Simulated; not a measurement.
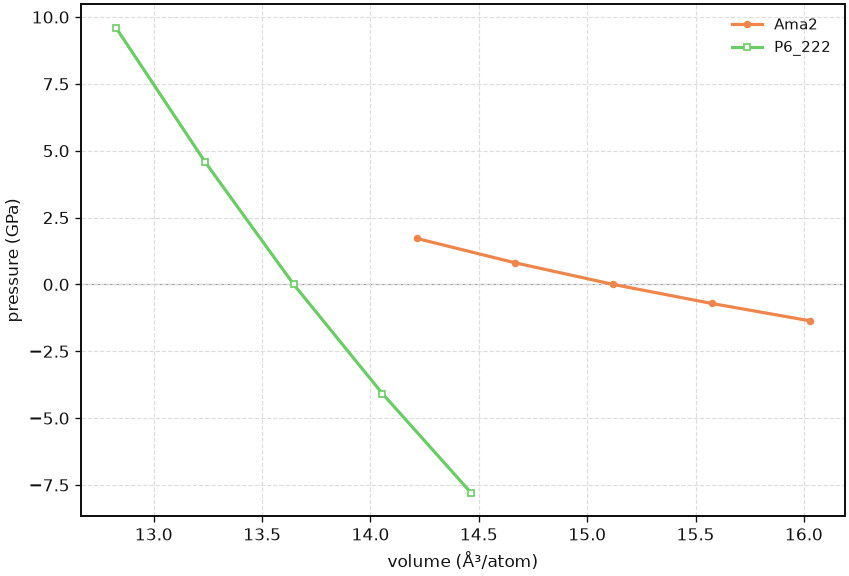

The plot gives the computed pressure against volume, with one curve for each structure, for SiO₂.

Method: third-order Birch-Murnaghan fit to density functional energies at scaled volumes of the given relaxed cell, shape and atoms relaxed at each volume (as far as symmetry leaves them free); energies count from the fitted minimum; plane waves with PAW datasets, Γ-centred k mesh. Level: r2SCAN, no spin polarisation.

| setting | value |
| --- | --- |
| wave cutoff | 500 eV |
| occupations | Gaussian |
| smearing width | 0.02 eV |

Settings that differ: Ama2: k mesh 4×6×6; P6_222: k mesh 6×6×4.

**Order the curves by fitted equilibrium volume, smallest first.**

P6_222 13.65, Ama2 15.12 Å³/atom.

**Order the curves by fitted bulk modulus, smallest first.**

Ama2 25, P6_222 144 GPa.

**For Ama2: how does the pressure vary with volume?**

It falls from 1.72 GPa at volume 14.214 Å³/atom to −1.36 GPa at 16.028 Å³/atom, and changes sign near 15.12 Å³/atom.

**For P6_222: read off the course of the pressure.**

It falls from 9.60 GPa at volume 12.826 Å³/atom to −7.79 GPa at 14.464 Å³/atom, and changes sign near 13.65 Å³/atom.

Wall times with 9 to 12 atoms in the input, where recorded: r2SCAN cell relaxation (2 runs), 39 s to 1.8 min each; r2SCAN fixed-volume relaxation (8 runs), 39 s to 3.1 min each. They ran on 2 threads of Arm Neoverse V1 or Intel Xeon Platinum 8375C (Ice Lake). Each time covers all that its run computed. The hosts were shared with other jobs. The program was a development build.
